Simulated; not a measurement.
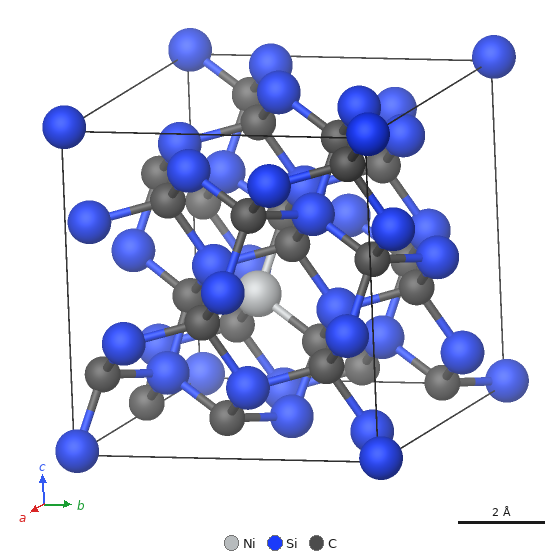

The image is a ball-and-stick drawing of a crystal, viewed slightly off an axis. Atoms at the boundary of the supercell (the box) are drawn once for each face, edge or corner they touch. The host is SiC, in a cell of 48 sites, and the cell is neutral.

Question: Name the defect and give its surroundings.

Answer: Nickel on a silicon site (a substitutional impurity). It is bonded to four C in a tetrahedral arrangement at about 2.0 Å.

Theory: DFT PBE, scalar-relativistic, plane waves, PAW. Numerical settings: wavefunction cutoff 420 eV, Brillouin-zone sampling on a 2×2×2 mesh, Gaussian smearing of 0.01 eV, collinear spins.

Question: Does the cell have a net magnetic moment?

Answer: Yes, 2.0 μB in the cell.

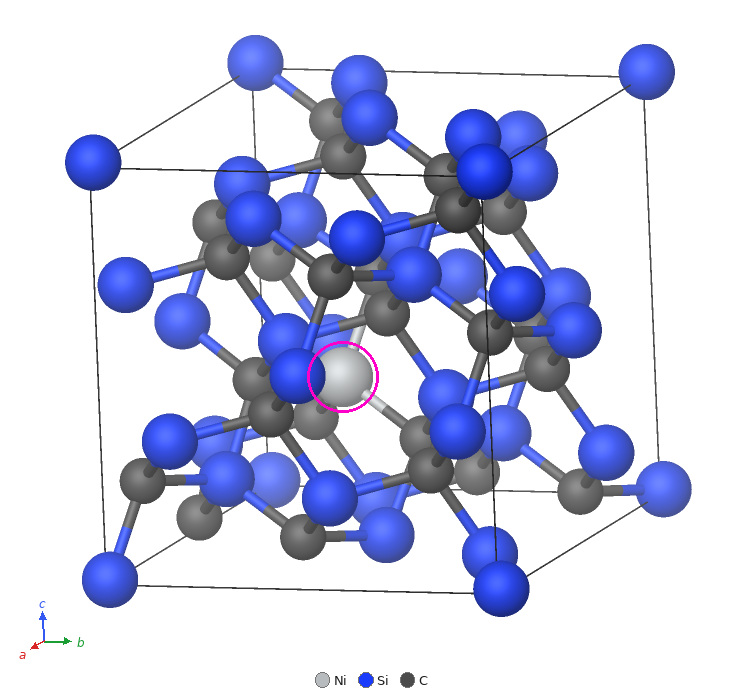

The same cell with a ring at the defect's site.

The atoms were relaxed in the host's cell with DFT PBE, scalar-relativistic, plane waves, PAW.

The PBE relaxation behind this (48 atoms in its input) took 53 s (wall time) on 4 threads (processor not recorded). The command was `dft run input.yaml --threads 4 --pin off --max-ram 6144MiB --backend cpu --events-out ev --progress --plain --runs-dir out`. The program was a development build.
